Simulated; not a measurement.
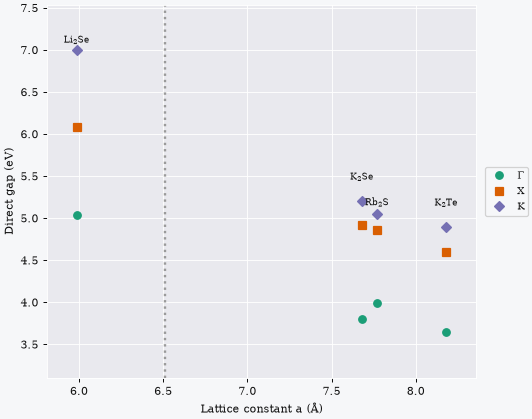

Direct gap at each named k point, for five antifluorite-type crystals against the lattice constant, each in a cell relaxed with r2SCAN. All by the program with PBE0, without spin-orbit coupling, no moments; potentials: built-in PAW set.

| compound | a (Å) | k mesh | Γ (eV) | X (eV) | K (eV) | smallest gap found (eV) |
| --- | --- | --- | --- | --- | --- | --- |
| Li₂Se | 5.987 | 6×6×6 | 5.04 | 6.08 | 6.99 | 4.48 |
| K₂Se | 7.681 | 4×4×4 | 3.80 | 4.92 | 5.20 | 3.69 |
| Rb₂S | 7.769 | 4×4×4 | 4.00 | 4.85 | 5.05 | 3.62 |
| K₂Te | 8.182 | 4×4×4 | 3.64 | 4.59 | 4.89 | 3.60 |

Na₂S (a = 6.511 Å, dotted line) is left out. Estimate its value at Γ.

A straight line through the other values at Γ gives 4.69 eV. The run gives 4.20 eV at Γ, 5.99 eV at X and 6.62 eV at K, so the line misses by 0.50 eV: a straight line in the lattice constant doesn't capture this level.

Does the value at Γ follow the lattice constant?

Loosely: it tends to fall by about 0.5 eV per Å (correlation −0.92). More than one element changes from compound to compound, so size isn't the only cause. The lowest value is 3.64 eV (K₂Te) and the highest 5.04 eV (Li₂Se).

The PAW data sets were made with another functional. Spin-orbit coupling is left out, which matters for Te and Se. Li₂Se, K₂Se, Rb₂S and K₂Te: the k mesh is thin for exact exchange. In Li₂Se, K₂Se, Rb₂S and K₂Te the smallest gap is indirect or lies off these points.

Run times: 5 timed runs behind this (PBE0 single point; inputs of 3 atoms) needed 51 to 97 s of wall time each (median 62 s), on 2 threads of various Arm Neoverse and Intel Xeon processors (where recorded). Launch command: `dft run input.yaml --threads 2 --pin off --max-ram 2211MiB --backend cpu --events-out ev --progress --plain --runs-dir out`. Some hosts were shared with other jobs. The program was a development build.
